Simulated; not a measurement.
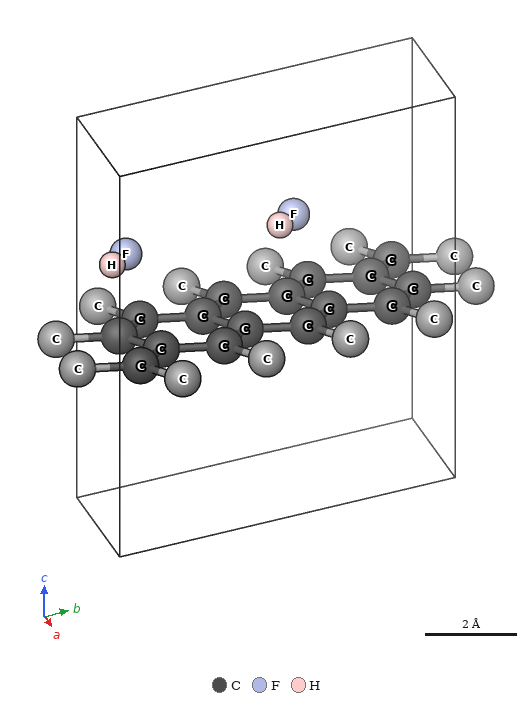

Fig. 1: The structure (ball-and-stick view of the 1 × 2 repeat of the cell, with the vacuum cut short, seen slightly off an axis; neighbours outside the cell are drawn fainter). An atom can appear more than once, as a periodic image.

**C$_{8}$HF: single-point calculation**

System: C$_{8}$HF (slab, 10 atoms in the cell).
Method: DFT PBE+D3(BJ), scalar-relativistic, plane waves, PAW, PAW set soft_1, no spin polarisation.

The structure derives from an entry of the Crystallography Open Database. Figures and captions count atoms from 1; the log counts them from 0 in places.

## The input
```yaml
crystal:
  lattice:
    - [4.9313048826, -1.0e-10, 0.0]
    - [-2.4656524413, 4.2706353022, 0.0]
    - [0.0, 0.0, 18.0000331944]
  atoms:
    - { symbol: C, position: [0.3333333333, 0.1666666667, 0.2222236565] }
    - { symbol: C, position: [0.3333333333, 0.6666666667, 0.2222236565] }
    - { symbol: C, position: [0.8333333333, 0.1666666667, 0.2222236565] }
    - { symbol: C, position: [0.8333333333, 0.6666666667, 0.2222236565] }
    - { symbol: C, position: [0.1666666667, 0.3333333333, 0.2222218124] }
    - { symbol: C, position: [0.1666666667, 0.8333333333, 0.2222218124] }
    - { symbol: C, position: [0.6666666667, 0.3333333333, 0.2222218124] }
    - { symbol: C, position: [0.6666666667, 0.8333333333, 0.2222218124] }
    - { symbol: F, position: [0.2788917846, 0.2211082154, 0.320001254] }
    - { symbol: H, position: [0.3877748821, 0.1122251179, 0.320001254] }
basis:
  ecutwfc: 420
kpoints:
  mp_grid: { grid: [6, 6, 1] }
hamiltonian:
  xc: pbe
  pseudopotentials: { kind: paw, paw: { folder: soft_1 } }
  dispersion: d3bj
scf:
  occupations: { method: gaussian, width: 0.1 }
output:
  forces: true
  eigenvalues: true
  write_density: true
  write_potential: true
  elf: true
  volumetric_format: npy
efield:
  axis: 3
  dipole_correction: true
  ramp_width: 0.04
```

Run as:
```bash
dft run input.yaml --threads 1 --pin off --max-ram 3072MiB --backend cpu --events-out ev --progress --plain --runs-dir out
```

## Output
```
Engine: dft, x86_64-unknown-linux-gnu
Pseudopotentials: kind: paw
Pseudopotential: C, paw, valence charge 4, recommended cutoff 420 eV (normal), [file]
Pseudopotential: F, paw, valence charge 7, recommended cutoff 420 eV (normal), [file]
Pseudopotential: H, paw, valence charge 1, recommended cutoff 420 eV (normal), [file]
Functional definition: PBE
  parameter kappa = 0.804
  parameter beta = 0.06672455060314922
  exchange = pbe_x(kappa = kappa, mu = beta*pi^2/3)
  correlation = pbe_c(beta = beta)
Crystal: 10 atoms, lattice volume = 379.077 Å³
Basis set: ecut = 420 eV, 7375 PW (Γ), exchange–correlation on 72×72×250 points (8 copies of the dense FFT grid, shifted against one another)
Bands: 30, of which v1, the nominal top of the filled ones, is band 20 counted from 1 (19 counted from 0)
Symmetry: 2 space group operations
Space group: Cm (ITA 8), of the structure as read, at distance tolerance 7.2e-5 Å
k-points: 13 of 36 (time reversal used)
Non-local potential: C, projectors of the file, l = 0: 2, l = 1: 2, l = 2: 1
Non-local potential: F, projectors of the file, l = 0: 2, l = 1: 2, l = 2: 1
Non-local potential: H, projectors of the file, l = 0: 2, l = 1: 1
PAW form: soft (Blöchl's): semilocal exchange-correlation on the pseudo side does not see the compensation charge
PAW one-centre angular grid: C, 110 points (default); XC on 64 Gauss nodes
PAW one-centre angular grid: F, 110 points (default); XC on 64 Gauss nodes
PAW one-centre angular grid: H, 110 points (default); XC on 64 Gauss nodes
Initial density: superposition of atomic densities (neutral atoms: chi_scale 0, normalization atom)
Initial wavefunctions: pseudopotential atomic-orbital guess
Functional: x = pbe(κ = 0.804, μ = 0.2195149727645171), c = pbe(β = 0.06672455060314922)
SCF iter   1: F=—  HF=-2835.104451 eV  |F-HF|=—  |Δ(HF+E_count)|=         —  Δρ=6.07e-2  dr2=1.28e1  ethr=3.10e-3  p=-0.000 e·Å  D=-7.67e-7 V/Å  ΔV_dip=0.00 eV  dr2_dipole=2.33e-2  V_vac-E_F(+/−)=7.96/7.96 eV  ⟨swp⟩=9.1  Hψ=2323  notcnv=0  defer=21
efield: sawtooth ramp at fractional position 0.7511 (placed from the atoms, in the widest stretch of the axis that holds none; the zero of the levels goes with the place), width 0.0400; the density the first Hamiltonian is built on has a dipole p = -0.000 e·Å; the dipole correction subtracts the counter field D = -7.67e-7 V/Å, which shifts the + side's vacuum level by +0.00 eV against the − side's; the planar-averaged density in the ramp window peaks in size at 4.1e-7 e/Å³
preconditioner: auto → Resta (q_TF=auto, 1.875 Å⁻¹)  ε∞=1.5  [insulator: Δε(μ)=0.520 eV  Ē_g=15.908 eV  σ=0.100 eV  W_gap=1.00  n_scr=52 (ndim 8)  ℏωp=11.8 eV  f_vac=0.724  D(μ)=0.00/eV (n_scr^D=0)  ε∞_Penn≈1.5  vacuum switching on, ρ_ref=1.8e-2 e/Å³]
SCF iter   2: F=—  HF=-2830.303028 eV  |F-HF|=—  |Δ(HF+E_count)|=    4.80e0  Δρ=2.48e-2  dr2=1.71e0  ethr=3.10e-3  p=0.106 e·Å  D=5.07e-2 V/Å  ΔV_dip=-0.91 eV  dr2_dipole=7.94e-5  V_vac-E_F(+/−)=4.77/5.68 eV  ⟨swp⟩=4.2  Hψ=1044  notcnv=0  defer=69
SCF iter   3: F=—  HF=-2829.762828 eV  |F-HF|=—  |Δ(HF+E_count)|=   5.40e-1  Δρ=9.48e-3  dr2=2.13e-1  ethr=3.10e-3  p=0.101 e·Å  D=4.84e-2 V/Å  ΔV_dip=-0.87 eV  dr2_dipole=4.21e-4  V_vac-E_F(+/−)=3.41/4.29 eV  ⟨swp⟩=3.2  Hψ=848  notcnv=0  defer=56
SCF iter   4: F=—  HF=-2829.707804 eV  |F-HF|=—  |Δ(HF+E_count)|=   5.50e-2  Δρ=2.94e-3  dr2=1.26e-2  ethr=5.31e-4  p=0.091 e·Å  D=4.33e-2 V/Å  ΔV_dip=-0.78 eV  dr2_dipole=1.32e-5  V_vac-E_F(+/−)=3.41/4.18 eV  ⟨swp⟩=2.5  Hψ=834  notcnv=0  defer=51
SCF iter   5: F=—  HF=-2829.709451 eV  |F-HF|=—  |Δ(HF+E_count)|=   1.65e-3  Δρ=9.28e-4  dr2=4.43e-3  ethr=3.15e-5  p=0.095 e·Å  D=4.53e-2 V/Å  ΔV_dip=-0.81 eV  dr2_dipole=1.27e-4  V_vac-E_F(+/−)=3.43/4.24 eV  ⟨swp⟩=2.0  Hψ=604  notcnv=0  defer=51
SCF iter   6: F=—  HF=-2829.708607 eV  |F-HF|=—  |Δ(HF+E_count)|=   8.44e-4  Δρ=1.39e-4  dr2=6.73e-5  ethr=1.11e-5  p=0.088 e·Å  D=4.20e-2 V/Å  ΔV_dip=-0.76 eV  dr2_dipole=1.68e-7  V_vac-E_F(+/−)=3.45/4.21 eV  ⟨swp⟩=2.0  Hψ=528  notcnv=0  defer=51
SCF iter   7: F=—  HF=-2829.708619 eV  |F-HF|=—  |Δ(HF+E_count)|=   1.24e-5  Δρ=5.69e-5  dr2=8.02e-6  ethr=1.68e-7  p=0.088 e·Å  D=4.22e-2 V/Å  ΔV_dip=-0.76 eV  dr2_dipole=2.89e-7  V_vac-E_F(+/−)=3.44/4.20 eV  ⟨swp⟩=2.0  Hψ=616  notcnv=0  defer=51
SCF iter   8: F=—  HF=-2829.708627 eV  |F-HF|=—  |Δ(HF+E_count)|=   7.10e-6  Δρ=1.56e-5  dr2=9.70e-7  ethr=2.00e-8  p=0.089 e·Å  D=4.25e-2 V/Å  ΔV_dip=-0.76 eV  dr2_dipole=6.61e-8  V_vac-E_F(+/−)=3.44/4.20 eV  ⟨swp⟩=2.0  Hψ=593  notcnv=0  defer=51
SCF iter   9: F=-2829.708626 eV  HF=-2829.708626 eV  |F-HF|=8.17e-10  |Δ(HF+E_count)|=   9.71e-8  Δρ=4.65e-6  dr2=6.10e-8  ethr=2.50e-10  p=0.089 e·Å  D=4.24e-2 V/Å  ΔV_dip=-0.76 eV  dr2_dipole=5.92e-10  V_vac-E_F(+/−)=3.44/4.20 eV  ⟨swp⟩=25.5  Hψ=4236  notcnv=0
SCF 1 converged in 9 iterations: F = -2829.708626 eV  dr2 = 6.10e-8
  greatest PAW one-centre occupation: 0.940 electrons in one spin orbital (limit 2), on the F atom at site 8 (counted from 0), in its partial waves of l = 0
WARN: The output density's exchange-correlation potential varies sharply where the density is thin. Do not read a vacuum level from v_tot or v_xc, or from such a field of the output density. On a cell that repeats whose density bears no net charge and no dipole along the vacuum's axis use v_es (v_loc + v_h of the components); under efield.dipole_correction with no amplitude use v_es + v_field, which holds any external_charges[].barrier, or the levels of the report's work_function block, which leave it out; under a non-zero efield.amplitude the vacuum is tilted and has no level; on a cell that repeats and bears such a dipole with no correction it is tilted too, and efield.dipole_correction with no amplitude gives each side of its ramp a level where efield: is served; in a cell that repeats whose density bears a net charge (total_charge, or a fill off its count) it is curved and has none; of a slab under crystal.periodic whose density bears no net charge use v_es, which has a level on each side, short of where the two are joined; of another it falls or rises all the way out and has none; of a slab beside external_charges read slab_vacuum_level instead, which it has where they leave it neutral. The grid or the basis barely resolves most such structure, and the values can differ between equally converged runs; as a rule a tighter scf.convergence.dr2_threshold does not remove it. Where the density itself ripples (under the LDA too) a higher basis.ecutwfc lessens it. The files hold the spikes' plane waves up to the density's cutoff. Files: v_tot_of_output_density and the like, and their columns of v_z.tsv (output.write_potential); v_xc_of_output_density and the like, and their columns of v_comp_z.tsv (output.write_potential_components). Measured: with its Gaussian average of σ = 0.25 Å subtracted twice, the exchange-correlation potential is over 0.1 eV at 22 of the grid points where the equally averaged density (valence and model cores) is under 1e-3 e/Å³, and 0.217 eV at the most among them, at an averaged density of 1.3e-7 e/Å³. See output.write_potential in the manual, Limitations
SCF converged after 9 iterations
Free energy (F): -2829.708626 eV
Harris-Foulkes:  -2829.708626 eV  (|F-HF|=8.17e-10)
Internal energy: -2829.708576 eV  (E = F + TS)
E sigma→0 (E₀):  -2829.708601 eV
Entropy (-TS):   -0.000050 eV (-0.005 meV/atom)
Fermi energy:    -1.405464 eV
Dipole field:    D = 0.042344 V/Å  (p = 0.088707 e·Å, saw-weighted, corrected)
Work function:   Φ+ = 3.4375 eV   Φ− = 4.1997 eV
Levels:          The Fermi level and band energies are counted from a zero that moves with the ramp; work functions are not
--- Per-component energies (eV) ---
  E_band       = -461.995009
  E_kinetic    = 926.467837
  E_local      = -16434.242123  (includes V_loc(G=0)·N_el)
  E_nonlocal   = 276.773824
  E_hartree    = 7739.882035
  E_xc         = -462.563197
  E_vxc        = -574.291106  (∫ρ·V_xc dr)
  E_paw        = -1007.192822  (= ΣΔE_a)
  E_vpaw       = -137.361591  (= ΣTr[D̂ρ^β])
  E_aug_tail   = -0.000213  (compensation charges beyond the density's cutoff)
  E_efield     = 0.001878  (sawtooth field / dipole correction)
  E_vefield    = 0.898060  (∫n·V_field dr)
  E_ewald      = 6131.984448
  E_disp       = -0.820245  (pairwise vdW)
  E_smearing   = -0.000050  (= −TS)
  E_closure    = -0.000000  (closes the sum)
  Σ components = -2829.708626   (vs F -2829.708626, Δ=0.00e0)
--- Forces (eV/Å), atoms counted from 1 ---
  atom   1  C      0.75564107    -0.43626957    -3.92634857
  atom   2  C      0.17819047    -0.35078112    -0.20839474
  atom   3  C      0.39288060     0.02107309    -0.20839474
  atom   4  C     -0.07260472     0.04191836    -0.01505197
  atom   5  C     -1.59649922     0.92173925    -2.73108540
  atom   6  C     -0.10491952    -0.31893338    -0.70766194
  atom   7  C      0.22374465     0.25032966    -0.70766194
  atom   8  C      0.08845190    -0.05106773     0.03728589
  atom   9  F     -0.46610728     0.26910717     7.69519041
  atom  10  H      0.60115353    -0.34707615     0.77220269
  max |Σ_I F_I| component: 7.97e-5 eV/Å
--- Band table (eV; the first three rows and the last of 13) ---
  k-point 0: bands = ["-29.1778", "-21.1823", "-16.1999", "-16.0843", "-15.9593", "-15.1287", "-14.9957", "-14.9370", "-12.1347", "-10.2672", "-8.6698", "-8.3071", "-8.0638", "-7.8816", "-7.6301", "-4.7057", "-4.7009", "-4.0945", "-3.8811", "-3.0530", "-0.0253", "0.2028", "0.3600", "0.9185", "2.2466", "2.4063", "3.5501", "4.1374", "5.2870", "5.6466"]
  k-point 1: bands = ["-29.1768", "-21.0243", "-17.3123", "-16.4721", "-16.4362", "-14.4747", "-14.3605", "-13.5170", "-12.1108", "-10.1710", "-8.9580", "-8.6020", "-8.1847", "-8.0025", "-7.5627", "-5.3528", "-5.0476", "-4.6316", "-3.9850", "-3.2914", "0.2905", "0.5651", "1.0542", "1.2792", "2.4683", "2.6281", "3.7398", "4.3458", "5.3394", "5.8277"]
  k-point 2: bands = ["-29.1750", "-20.5510", "-18.6687", "-16.8869", "-16.8483", "-13.4235", "-13.2225", "-12.1761", "-11.3351", "-10.1087", "-9.7690", "-9.6200", "-8.5304", "-7.5921", "-7.2644", "-6.9719", "-5.8896", "-5.6256", "-4.1461", "-3.4994", "0.8221", "1.1073", "1.6694", "3.0864", "3.2440", "3.3015", "3.9834", "4.6758", "5.0421", "5.7182"]
  k-point 12: bands = ["-29.1735", "-19.8166", "-19.7331", "-17.0090", "-16.9517", "-13.0241", "-12.2350", "-11.9324", "-10.8579", "-10.7023", "-9.7353", "-9.0583", "-8.9334", "-8.4994", "-7.3285", "-6.7433", "-6.6361", "-6.3822", "-4.2690", "-3.2529", "1.0732", "1.1205", "2.2126", "3.4326", "4.1354", "4.2222", "4.3216", "4.6031", "4.9766", "5.5991"]
```

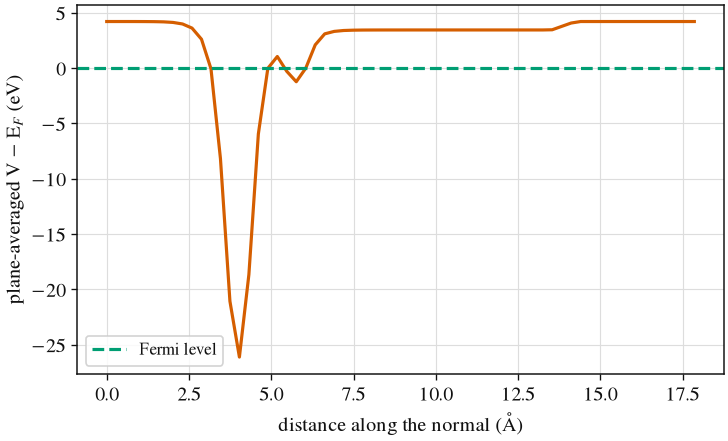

Fig. 2: Plane average of the electrostatic potential energy of an electron across the cell, from the Fermi level. The vacuum level lies 3.44 eV above the Fermi level on the upper side and 4.20 eV on the lower.

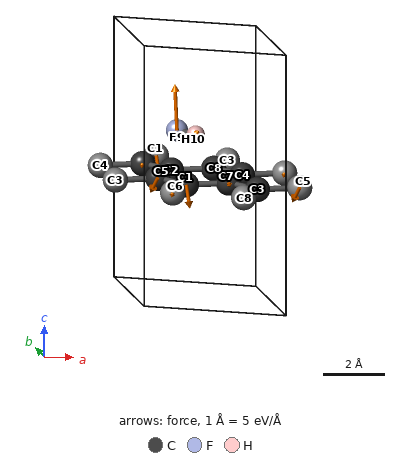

Fig. 3: Forces on the atoms as orange arrows (ball-and-stick view of the cell of the calculation, with the vacuum cut short, seen slightly off an axis; neighbours outside the cell are drawn fainter; atoms are numbered from 1 in the order of the input); the smallest are left out. The largest act on F9 (7.71 eV/Å); C1 (4.02 eV/Å); C5 (3.30 eV/Å). The geometry is not a stationary point of this energy.

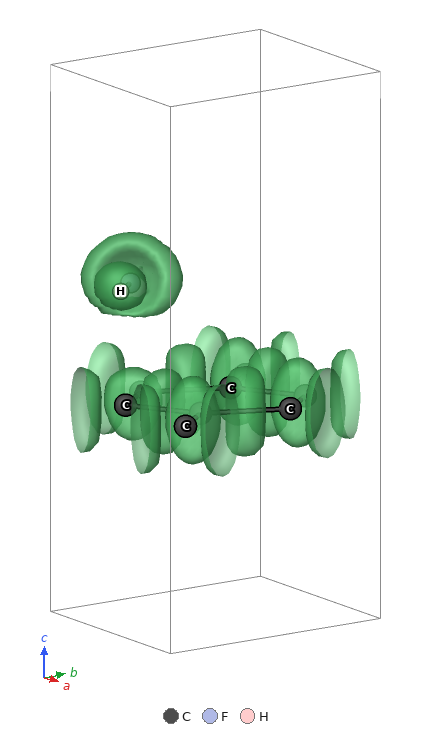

Fig. 4: Isosurface of the electron localisation function at 0.8 (green), seen slightly off an axis. Only the valence region is drawn (cores and ρ < 0.01 e/Å³ removed). Sticks mark near contacts. Values along some short contacts: F–H (0.93 Å): the ELF climbs to about 0.95 towards the hydrogen, as it does in any bond to H (a covalent bond by its length). The plotted fields are those of the smooth pseudo-waves, so they aren't physical inside the PAW spheres.

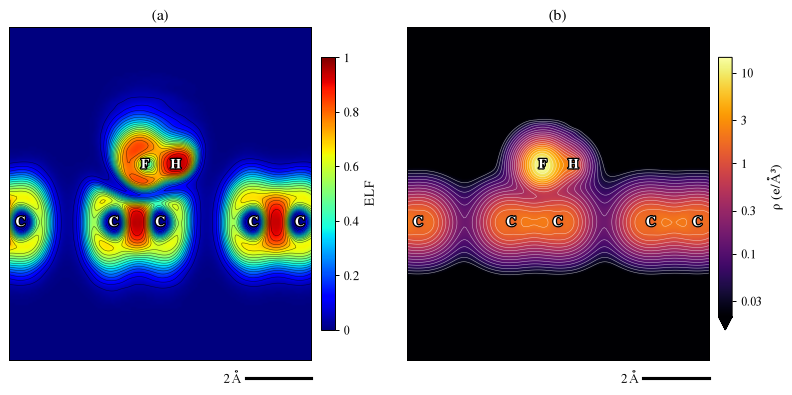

Fig. 5: (a) ELF; (b) valence charge density (pseudo) on the (110) plane of the calculation cell, a cut from vacuum to vacuum. Atoms in the plane: C, F and H. F–H (0.93 Å): the density is about 4.7 e/Å³ at the midpoint; the ELF climbs to about 0.95 towards the hydrogen; a covalent bond by its length. C–C (1.42 Å): ρ is about 2.1 e/Å³ halfway, a local maximum along the line; the ELF peaks at about 0.95 between the atoms (localised, shared-pair bonding). The density dies away to nearly zero in the vacuum.

## Results in brief

```csv
quantity,value
outcome,converged
electrons treated,40
free energy,−2829.7086 eV
"vacuum level above the Fermi level, top face",3.44 eV
"vacuum level above the Fermi level, bottom face",4.20 eV
Fermi energy,−1.405 eV
gap on the k-point mesh,0.44 eV
vacuum level above the Fermi level (upper face),3.44 eV
largest force (length of the vector),7.714 eV/Å
hardware,"1 thread of Intel Xeon (Granite Rapids), 32 GiB of memory available, shared host"
wall time,8.8 s
peak memory,0.54 GiB
```

## Notes

Warnings of the run: the exchange-correlation potential is rough where the density is thin.
